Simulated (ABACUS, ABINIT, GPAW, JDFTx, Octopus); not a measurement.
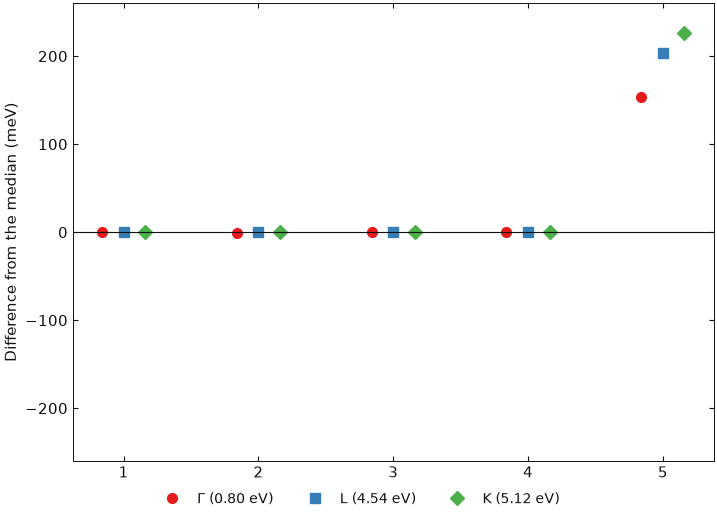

Lowest conduction level at each named k point, counted from the valence-band top at Γ, for fluorite-type HgF$_{2}$, space group Fm-3m, 3 atoms in the primitive cell; cubic a = 5.540 Å. Five programs ran PBEsol (no spin polarisation, no spin-orbit coupling) on the same cell and 8×8×8 k mesh. The plot shows each result less the median of the plane-wave and real-space runs, which the legend gives.

The programs are ABACUS, ABINIT, GPAW, JDFTx and Octopus. Which number lies farthest out, and which program is it likely to be?

Number 5, off by +226 meV at K; it is GPAW (plane waves). The numbers: 1 ABACUS; 2 ABINIT; 3 JDFTx; 4 Octopus; 5 GPAW.

The plane-wave and real-space programs (Octopus, JDFTx, ABACUS, GPAW and ABINIT) agree within 227 meV at these points; some share their pseudopotentials, which pulls the median their way; their potentials differ as well, also in the shells treated as valence.

| program | kind | valence electrons | Γ (eV) | L (eV) | K (eV) |
| --- | --- | --- | --- | --- | --- |
| ABACUS | plane waves | 34 | 0.796 | 4.539 | 5.119 |
| ABINIT | plane waves | 34 | 0.795 | 4.539 | 5.119 |
| JDFTx | plane waves | 34 | 0.796 | 4.539 | 5.119 |
| Octopus | real-space grid | 34 | 0.796 | 4.539 | 5.119 |
| GPAW | plane waves | 32 | 0.949 | 4.743 | 5.345 |

Settings. PseudoDojo NC SR 0.4.1 PBEsol standard, 1143 eV cutoff, Fermi-Dirac smearing of 0.05 eV (ABACUS). PseudoDojo NC SR PBEsol v0.4.1 standard, 1143 eV cutoff, Fermi-Dirac smearing of 0.05 eV (ABINIT). PseudoDojo-SR-PBEsol-0.4.1-standard with smoothed tails, 1143 eV cutoff, Fermi-Dirac smearing of 0.05 eV (JDFTx 1.7.0 (patched build)). pseudodojo_pbesol (PseudoDojo 0.4, PBEsol), Fermi-Dirac smearing of 0.05 eV (Octopus). PAW data sets generated in the run's folder for this functional, 800 eV cutoff, Fermi-Dirac smearing of 0.05 eV (GPAW 26.7.0).

Spin-orbit coupling is left out, which matters for Hg. LDA, GGA and most meta-GGA functionals understate gaps.

Wall time with 3 atoms in the input: PBEsol single point in GPAW, 49 s on one thread, on Intel Xeon processors. Time covers all that its run computed. The hosts were shared, so the times are rough.
